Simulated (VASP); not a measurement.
System: ScGa3.

```cif
data_structure
_symmetry_space_group_name_H-M 'P 1'
_symmetry_Int_Tables_number 1
_cell_length_a 4.0950
_cell_length_b 4.0950
_cell_length_c 8.1900
_cell_angle_alpha 90.000
_cell_angle_beta 90.000
_cell_angle_gamma 90.000
_cell_volume 137.34
loop_
_atom_site_label
_atom_site_type_symbol
_atom_site_fract_x
_atom_site_fract_y
_atom_site_fract_z
_atom_site_occupancy
Sc1 Sc 0.00097 0.00143 0.99970 1
Sc2 Sc 0.00097 0.00143 0.49970 1
Ga1 Ga 0.00097 0.50143 0.24970 1
Ga2 Ga 0.00097 0.50143 0.74970 1
Ga3 Ga 0.50097 0.00143 0.24970 1
Ga4 Ga 0.50097 0.00143 0.74970 1
Ga5 Ga 0.49318 0.48998 0.00209 1
Ga6 Ga 0.50097 0.50143 0.49970 1
```

Space group P1; changed on purpose from its base cell (atom 7 moved 0.06 A); not relaxed (largest force 0.3 eV/Å); computed pressure about 2 GPa in this cell.

The calculation used Kohn-Sham DFT of a periodic cell, BEEF-vdW, VASP PAW PBE potentials, recommended (VASP 6.6.1).

Question: What can the converged valence pseudo-density and electron localisation function tell about the bonding?

Answer: Sc–Ga (2.90 Å): ρ at the midpoint is about 0.18 e/Å³; the ELF is about 0.30 at the midpoint; no localised pair shows between them.

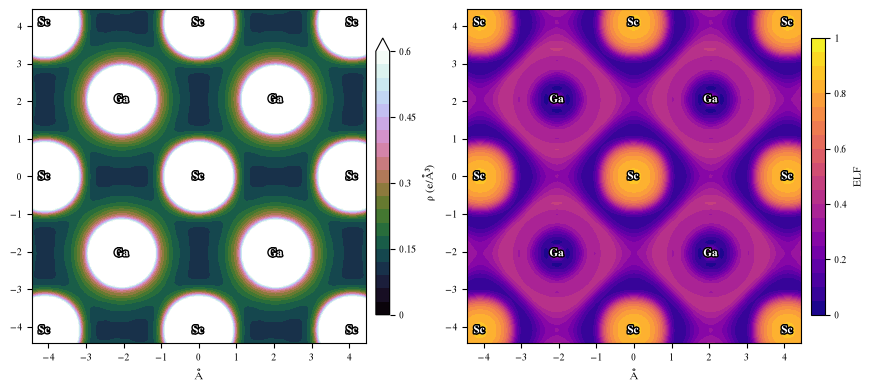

Computed valence pseudo-density and electron localisation function on the (100) plane of the conventional cell, in this order. 

The BEEF-vdW single point behind this (8 atoms in its input) took 11 min on one MPI rank of Intel Xeon 6975P-C (Granite Rapids). The host was shared, so the time is rough.
